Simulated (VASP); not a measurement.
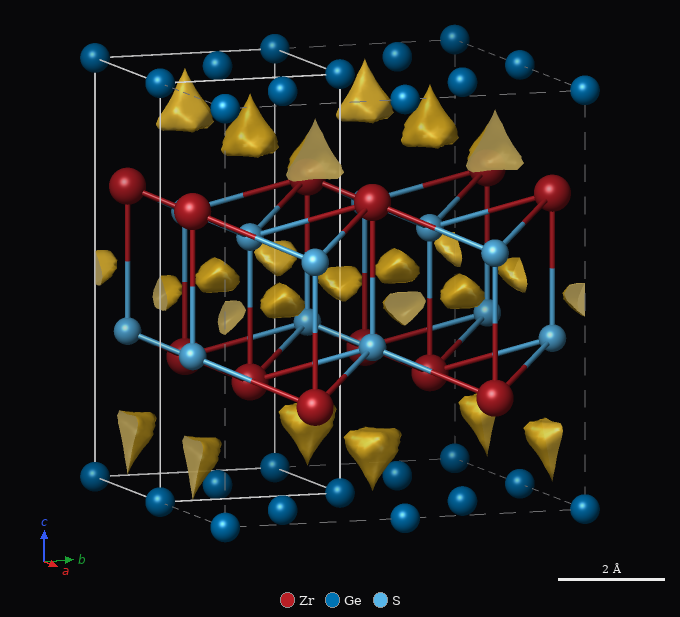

The yellow surface encloses the points that the centre of a probe sphere of radius 0.55 Å can occupy in ZrGeS (P4/nmm), computed on a grid of about 0.15 Å (2×2×1 cells shown, view slightly off an axis; pale faces close the region where the box cuts it).

Hard-sphere model; covalent radii (Cordero): Zr 1.75 Å, Ge 1.20 Å, S 1.05 Å.

Source of the atomic positions: an entry of the Crystallography Open Database, as set up for an electronic-structure calculation.

```
Zr Ge S
1.0
     3.62600    0.00000    0.00000
     0.00000    3.62600    0.00000
     0.00000    0.00000    8.01900
Zr Ge S
2 2 2
Cartesian
  1.8130 0.0000 5.8058
  0.0000 1.8130 2.2132
  1.8130 1.8130 0.0000
  0.0000 0.0000 0.0000
  1.8130 0.0000 3.0312
  0.0000 1.8130 4.9878
```

Question: Do these regions connect?

Answer: They are isolated pockets that do not connect across cells.

Question: What share of the cell can the probe's centre reach?

Answer: About 1.5 % of the volume (1.6 Å³ of 105.4 Å³).

Question: Give the largest included and the largest free sphere.

Answer: The largest sphere that fits anywhere has a diameter of 1.81 Å; the largest that can travel through the crystal, about 0.9 Å.

Question: How does the connectivity change as the probe shrinks?

Answer: Below a radius of about 0.46 Å the space forms a two-dimensional network in layers parallel to (001). Below a radius of about 0.21 Å the space forms a three-dimensional network. These are grid estimates, good to about 0.05 Å.

The PBE single point behind this (6 atoms in its input) took 2.1 min (wall time) on one MPI rank of Intel Xeon Platinum 8488C (Sapphire Rapids). Launch command: `mpirun -np 1 vasp_std > vasp.out`. The host was shared with other jobs.
